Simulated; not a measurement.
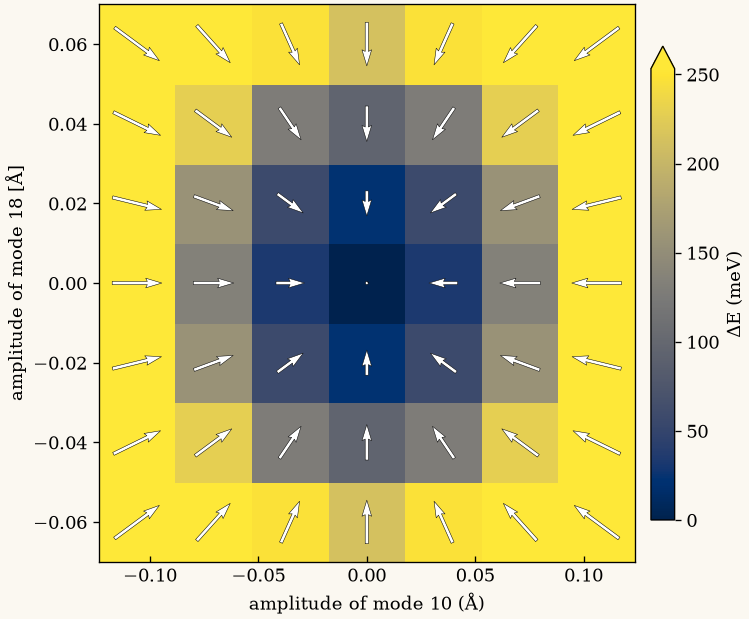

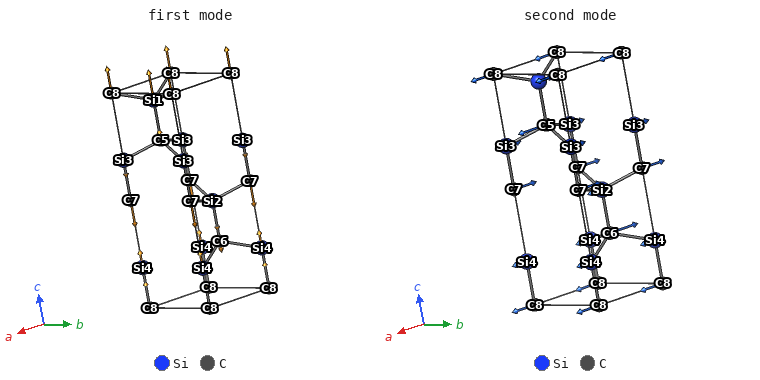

Energy landscape of SiC (P6_3mc, No. 186; 8 atoms in the cell). 
- The energy is mapped over two normal modes frozen in (zone-centre modes of the 8-atom cell of this scan).
- Coordinates scanned: (1) amplitude of mode 10 (400 cm⁻¹), largest displacement; (2) amplitude of mode 18 (789 cm⁻¹), largest displacement.
- Nothing is relaxed (the cell and all other modes fixed).
- The grid has 7 × 7 points; 16 points were computed and 33 follow by symmetry.
- Points are written as (first, second).
- All energies are given in meV per cell relative to the lowest grid point.
- All numbers below come from an electronic-structure code, DFT LDA, scalar-relativistic, plane waves, PAW. Settings: cutoff 520 eV, k-mesh 12×12×4 in the order of the run's cell vectors, gaussian smearing 0.05 eV, no spin polarisation.

The picture shows one coloured cell a grid point, arrows along the force (downhill), their lengths compressed, one colour for all values above the top of the scale. The second picture is the structure at the lowest point

> Where are the wells?

The lowest grid point is at (0.000 Å, 0.00 Å). No other kind of well shows on this grid. The highest grid point, (−0.106 Å, −0.06 Å), lies 514 meV above the lowest. The gap on the k-mesh is 2.2 eV at the lowest point and runs from 1.6 to 2.2 eV over the map.

The input of one point:

```yaml
crystal:
  lattice:
    - [3.0584677755, 0.0, 0.0]
    - [-1.5292338877, 2.6487107903, 0.0]
    - [0.0, 0.0, 10.0120151167]
  atoms:
    - { symbol: Si, position: [0.6666666667, 0.3333333333, 0.9378428256] }
    - { symbol: Si, position: [0.3333333333, 0.6666666667, 0.4378428256] }
    - { symbol: Si, position: [0.0, 0.0, 0.6879007609] }
    - { symbol: Si, position: [0.0, 0.0, 0.1879007609] }
    - { symbol: C, position: [0.6666666667, 0.3333333333, 0.7498079005] }
    - { symbol: C, position: [0.3333333333, 0.6666666667, 0.2498079005] }
    - { symbol: C, position: [0.0, 0.0, 0.500447513] }
    - { symbol: C, position: [0.0, 0.0, 0.000447513] }
basis:
  ecutwfc: 520.0
kpoints:
  mp_grid: { grid: [12, 12, 4] }
hamiltonian:
  xc: lda
  pseudopotentials: { kind: paw, paw: { folder: soft_1 } }
scf:
  occupations: { method: gaussian, width: 0.05 }
output:
  forces: true
  stress: true
  eigenvalues: true
  write_density: true
  write_potential: true
  elf: true
  volumetric_format: npy
```

Each point was launched as `dft run input.yaml --threads 2 --pin off --max-ram 4096MiB --backend cpu --events-out ev --progress --plain --runs-dir out`. Time for the 16 points that were run: 14 min on 2 threads of Arm Neoverse N1, on a shared host.
